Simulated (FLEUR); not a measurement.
# A series of single points on CdSe

System: CdSe (2 atoms in the cell).
Method: Kohn-Sham DFT of a periodic cell, PBE, all-electron, no spin polarisation (FLEUR MaX-R8.1 (later development tree)).

The 7 runs differ only in the geometry, by an even scaling of the cell at fixed fractional positions. The structure derives from a Materials Project entry.

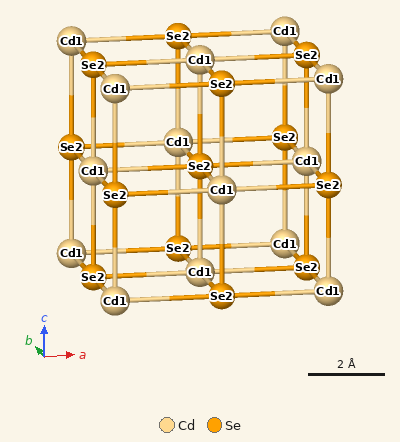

Figure 1. The structure of run 4 (ball-and-stick view of the cell 4 times as large as that of the calculation, set on its symmetry axes, seen slightly off an axis; atoms are numbered from 1 in the order of the input).

### Input of run 4
```
<?xml version="1.0" encoding="UTF-8" standalone="no"?>
<fleurInput fleurInputVersion="0.39">
   <comment>
      CdSe                                                                                                
   </comment>
   <calculationSetup>
      <cutoffs Kmax="3.8" Gmax="11.8" GmaxXC="11.8" numbands="0"/>
      <scfLoop itmax="60" minDistance="0.00001" maxIterBroyd="15" imix="Anderson" alpha="0.05" precondParam="0.0" spinf="2.0" sdNocoIR="T"/>
      <coreElectrons ctail="T" frcor="F" kcrel="0" coretail_lmax="0"/>
      <xcFunctional name="pbe" relativisticCorrections="F"/>
      <magnetism jspins="1"/>
      <soc l_soc="F" theta="0.0" phi="0.0" spav="F"/>
      <expertModes spex="0" secvar="F"/>
      <geometryOptimization l_f="T" forcealpha="1.0" forcemix="BFGS" epsdisp="0.0005" epsforce="0.0002"/>
      <ldaU l_linMix="F" mixParam="0.05" spinf="1.0"/>
   </calculationSetup>
   <cell>
      <bzIntegration valenceElectrons="36.0" mode="hist" fermiSmearingEnergy="0.00183747">
         <kPointListSelection listName="default-1"/>
         <!-- k-points included here -->
         <xi:include xmlns:xi="http://www.w3.org/2001/XInclude" href="kpts.xml"> </xi:include>
      </bzIntegration>
      <!-- symmetry operations included here -->
      <xi:include xmlns:xi="http://www.w3.org/2001/XInclude" href="sym.xml"> </xi:include>
      <bulkLattice scale="1.0">
         <bravaisMatrix>
            <row-1>    0.0000000000000000     5.4309935136031662     5.4309935136031662</row-1>
            <row-2>    5.4309935136031662     0.0000000000000000     5.4309935136031662</row-2>
            <row-3>    5.4309935136031662     5.4309935136031662     0.0000000000000000</row-3>
         </bravaisMatrix>
      </bulkLattice>
   </cell>
   <atomSpecies>
      <species name="Cadmium (Cd)" element="Cd" atomicNumber="48">
         <mtSphere radius="2.64" gridPoints="879" logIncrement="0.015"/>
         <atomicCutoffs lmax="11" lnonsphr="8"/>
         <electronConfig flipSpins="F">
            <coreConfig>(1s1/2) (2s1/2) (2p1/2) (2p3/2) (3s1/2) (3p1/2) (3p3/2) (3d3/2) (3d5/2)</coreConfig>
            <valenceConfig>(4s1/2) (4p1/2) (4p3/2) (5s1/2) (4d3/2) (4d5/2)</valenceConfig>
         </electronConfig>
         <energyParameters s="5" p="5" d="4" f="4"/>
         <lo type="SCLO" l="0" n="4" eDeriv="0"/>
         <lo type="SCLO" l="1" n="4" eDeriv="0"/>
         <lo type="SCLO" l="1" n="4" eDeriv="1"/>
         <lo type="SCLO" l="2" n="4" eDeriv="2"/>
         <lo type="SCLO" l="3" n="4" eDeriv="2"/>
      </species>
      <species name="Selenium (Se)" element="Se" atomicNumber="34">
         <mtSphere radius="2.24" gridPoints="763" logIncrement="0.016"/>
         <atomicCutoffs lmax="9" lnonsphr="7"/>
         <electronConfig flipSpins="F">
            <coreConfig>(1s1/2) (2s1/2) (2p1/2) (2p3/2) (3s1/2) (3p1/2) (3p3/2)</coreConfig>
            <valenceConfig>(3d3/2) (3d5/2) (4s1/2) (4p1/2) (4p3/2)</valenceConfig>
            <stateOccupation state="(4p1/2)" spinUp="0.666667" spinDown="0.666667"/>
            <stateOccupation state="(4p3/2)" spinUp="1.333333" spinDown="1.333333"/>
         </electronConfig>
         <energyParameters s="4" p="4" d="4" f="4"/>
         <lo type="SCLO" l="2" n="3" eDeriv="0"/>
         <lo type="SCLO" l="0" n="4" eDeriv="2"/>
         <lo type="SCLO" l="1" n="4" eDeriv="2"/>
         <lo type="SCLO" l="3" n="4" eDeriv="2"/>
      </species>
   </atomSpecies>
   <atomGroups>
      <atomGroup species="Cadmium (Cd)">
         <relPos label="                   1">.0000000000 .0000000000 .0000000000</relPos>
         <force calculate="T" relaxXYZ="TTT"/>
      </atomGroup>
      <atomGroup species="Selenium (Se)">
         <relPos label="                   2">1.000/2.000 1.000/2.000 1.000/2.000</relPos>
         <force calculate="T" relaxXYZ="TTT"/>
      </atomGroup>
   </atomGroups>
   <output dos="F" band="F" slice="F">
      <checks vchk="F" cdinf="F"/>
      <bandDOS minEnergy="-.5*Htr" maxEnergy="0.5*Htr" sigma="0.015" storeEVData="T"/>
      <vacuumDOS vacdos="F" integ="F" star="F" nstars="0" locx1="0.0" locy1="0.0" locx2="0.0" locy2="0.0" nstm="0" tworkf="0.0"/>
      <unfoldingBand unfoldBand="F" supercellX="1" supercellY="1" supercellZ="1"/>
      <plotting iplot="0" polar="F">
         <plot TwoD="T" vec1="  1.0  0.0  0.0" vec2="  0.0  1.0  0.0" vec3="  0.0  0.0  1.0" zero="  0.0  0.0  0.0" file="plot"/>
      </plotting>
      <chargeDensitySlicing numkpt="0" minEigenval="0.0" maxEigenval="0.0" nnne="0" pallst="F"/>
      <specialOutput eonly="F"/>
      <moessbauerParams electricFieldGradient="T" isomerShift="T" coreHyperfine="T" valenceHyperfine="T"/>
      <magneticCircularDichroism mcd="F" energyLo="-10.0" energyUp="0.0"/>
   </output>
  <!-- We include the file relax.xml here to enable relaxations (see documentation) -->
  <xi:include xmlns:xi="http://www.w3.org/2001/XInclude" href="relax.xml"> <xi:fallback/> </xi:include>
</fleurInput>
```

Command:
```bash
inpgen -f crystal.txt -profile fastHighL; fleur_MPI
```

Lattice vectors (Å) and fractional positions of run 4:
```
   0.000000    2.873958    2.873958
   2.873958    0.000000    2.873958
   2.873958    2.873958    0.000000
Cd  0.000000  0.000000  0.000000
Se  0.500000  0.500000  0.500000
```

Run 5 has the same physical settings and fractional positions; its lattice vectors (Å) are:
```
   0.000000    2.892991    2.892991
   2.892991    0.000000    2.892991
   2.892991    2.892991    0.000000
```

### Results, with one run withheld

```csv
run,volume per atom (Å³),"free energy per atom, from the lowest run given (meV)"
1,22.314,14.54
2,22.788,5.45
3,23.263,0.69
4,23.738,0.00
5,24.213,?
6,24.687,8.25
7,25.162,16.77
```

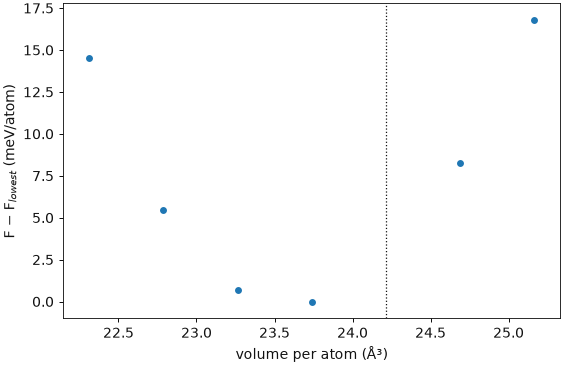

Figure 2. Free energy per atom of the runs given; the dotted line marks run 5.

What should run 5 give?

A cubic polynomial in V^(−2/3) (the Birch–Murnaghan form), fitted to the 6 runs given, misses them by at most 0.07 meV per atom. With x = V^(−2/3) − 0.12146 Å⁻², it reads F = −0.20754 − 90.294 x + 6.7239e+05 x² + 2.5317e+06 x³ (meV per atom). At run 5 it gives 2.58 meV per atom, and the run itself gives 2.58. The fit has its minimum at 23.604 Å³ per atom, where V d²F/dV² gives 60 GPa: the bulk modulus at this level, since symmetry fixes the shape and the positions.

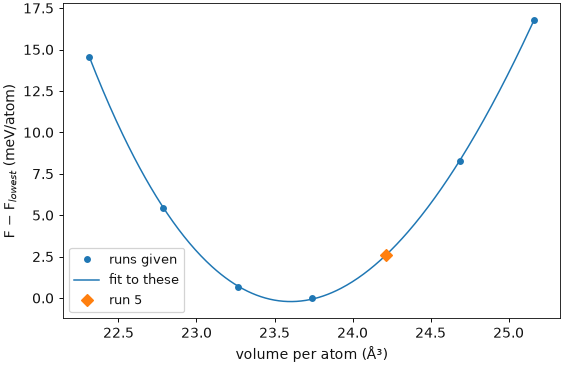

Figure 3. The fit and the withheld run.

### Output (run 5)
```
Welcome to FLEUR        (www.flapw.de)
      MaX-Release 8.1          (www.max-centre.eu)

 ========== k-point set info ==========
 Selected k-point list: default-1
 k-point list type: mesh
 8 x 8 x 8
 Number of k points: 29

 ------------Calculation Setup---------------------------
 Number of MPI-tasks      :            1
 Number of PE/node        :            1
 Number of OMP-threads    :            1
 Most efficient MPI parallelization for:
           1          29
 Additional eigenvalue parallelization possible
 Number of basis functions:          384
 Approximate size of matrices (H+S) per k-point:         0.002 GB
 --------------------------------------------------------

 Iteration:     1   Distance:       6.37793116 me/bohr^3

 Iteration:     2   Distance:       5.71908135 me/bohr^3

 Iteration:     3   Distance:       3.22044181 me/bohr^3

 Iteration:     4   Distance:       1.53920677 me/bohr^3

 Iteration:     5   Distance:       0.96806130 me/bohr^3

 Iteration:     6   Distance:       0.19366723 me/bohr^3

 Iteration:     7   Distance:       0.17651644 me/bohr^3

 Iteration:     8   Distance:       0.07820712 me/bohr^3

 Iteration:     9   Distance:       0.05126791 me/bohr^3

 Iteration:    10   Distance:       0.00647301 me/bohr^3

 Iteration:    11   Distance:       0.00076833 me/bohr^3

 Iteration:    12   Distance:       0.00068898 me/bohr^3

 Iteration:    13   Distance:       0.00015579 me/bohr^3

 Iteration:    14   Distance:       0.00011174 me/bohr^3

 Iteration:    15   Distance:       0.00000900 me/bohr^3

 ********************************************************************
 Run finished successfully
 Stop message:
   all done
 ********************************************************************
```

Wall-clock times with 2 atoms in the input: PBE equation of state (6 runs), 30 to 31 s each; PBE single point, 52 s. They ran on one thread of Arm Neoverse V1. This isn't a like-for-like benchmark. The hosts were shared, so the times are rough.
